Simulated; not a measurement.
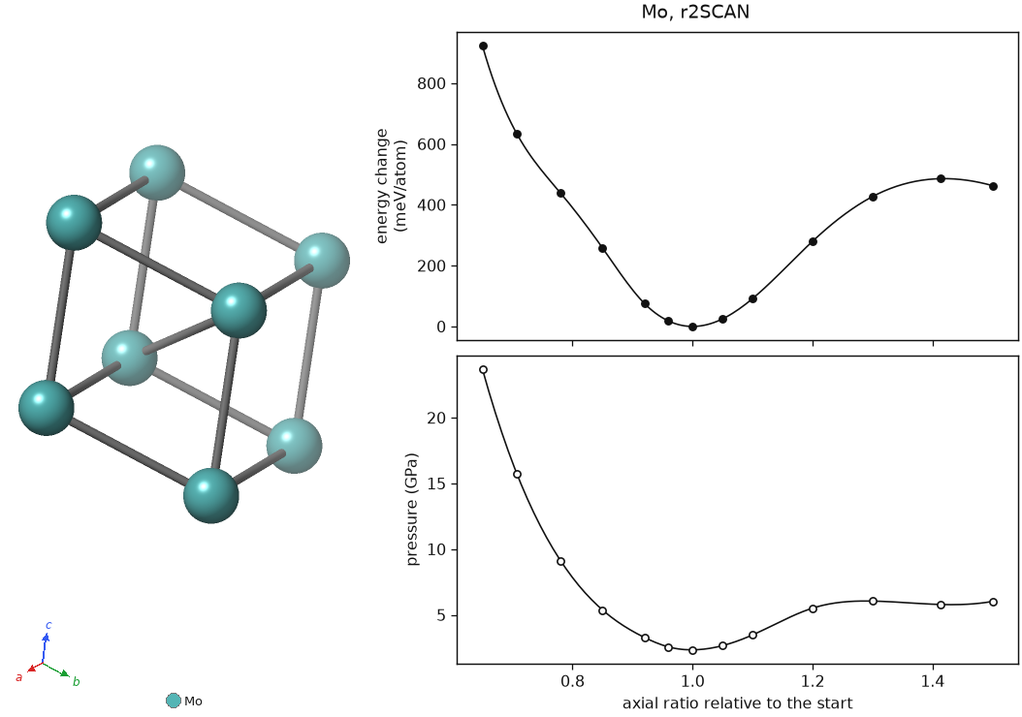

The plot gives the computed energy change and pressure against relative axial ratio for Mo, space group Im-3m (No. 229). The cell is drawn beside the plot.

The given structure:
```
CELL_PARAMETERS angstrom
-1.57100 1.57100 1.57100
1.57100 -1.57100 1.57100
1.57100 1.57100 -1.57100
ATOMIC_POSITIONS crystal
Mo 0.00000 0.00000 0.00000
```

Calculation: deformation of a crystal at fixed volume, lengths along the axis scaled against those across it, fractional coordinates fixed, by plane-wave density functional theory with PAW datasets, free energies less that of the undisturbed cell, pressure positive in compression; scalar-relativistic. Level: r2SCAN, no spin polarisation.

```csv
setting,value
wave cutoff,500 eV
k mesh,24×24×24
occupations,Gaussian
smearing width,0.15 eV
k shift,"(0, 0, 0) (mesh steps)"
start,as given
path,tetragonal
axis direction,"(0, 0, 1) (Cartesian unit vector)"
```

**Where does the curve of the energy change have its lowest point?**

The lowest computed point is at relative axial ratio 1.000 (0 meV/atom); the curve passes over a maximum at 1.414 (486 meV/atom) and turns down again towards the edge of the range.

**How does the pressure vary with relative axial ratio?**

It goes from 23.7 GPa at relative axial ratio 0.650 to 6.0 GPa at 1.500, not monotonically, with a low of 2.3 GPa at 1.000.

Keep in mind: reference crystal is not relaxed.

Run times: 13 of the runs behind this (r2SCAN single point) took 9.2 to 33 s of wall time each (median 25 s), on one thread of Arm Neoverse V1. Launch command: `dft run input.yaml --threads 1 --pin off --max-ram 2560MiB --backend cpu --events-out ev --progress --plain --runs-dir out`. The hosts were shared, so the times are rough. The program was a development build.
